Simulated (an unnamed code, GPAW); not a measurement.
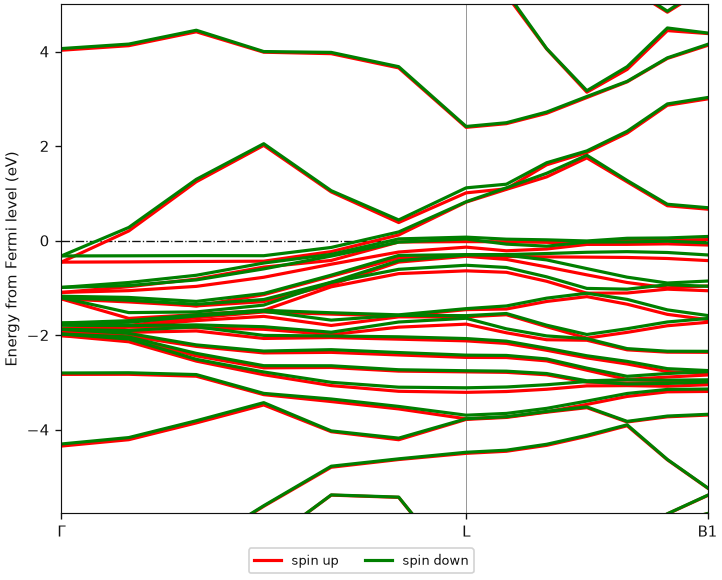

Band structure. Energies are counted from the Fermi level.

**Which of these calculations gave it?**
A. MnPt3, space group Pm-3m, 4 atoms in the cell (cubic a = 3.900 Å); LDA
B. SrCl2, space group I4/mmm, 3 atoms in the primitive cell (a = 4.835 Å, c = 7.264 Å (tetragonal axes)); PBEsol
C. Ni3Si, space group R-3m (No. 166), 4 atoms in the primitive cell (a = 2.586 Å, c = 22.986 Å (hexagonal axes)); LDA

C. A metal: bands cross the Fermi level along this path. At Γ the nearest levels lie 0.33 eV below and 4.03 eV above the Fermi level.

Method: LDA, all-electron LAPW, collinear spin, ferromagnetic start that ends with little or no moment, no spin-orbit coupling, 12×12×12 k mesh, Fermi-Dirac smearing of 0.05 eV (unnamed code).

The cell is at −13 GPa in this functional. The cell comes from a database of computed structures, and whether it is the stable form of this composition wasn't checked. Bands are joined in order of energy, so crossings between the computed points show as kinks or gaps. In reduced coordinates of the cell that was run, L is (0.5, 0, 0) and B1 is (0.5, 0.173, −0.173).

Wall-clock times: LDA band structure in the unnamed code (2 runs, 4 atoms), 43 s to 1.7 min each on 4 threads of Arm Neoverse V2. Each time covers all that its run computed. The hosts were shared, so the times are rough. The unnamed code was a development build.
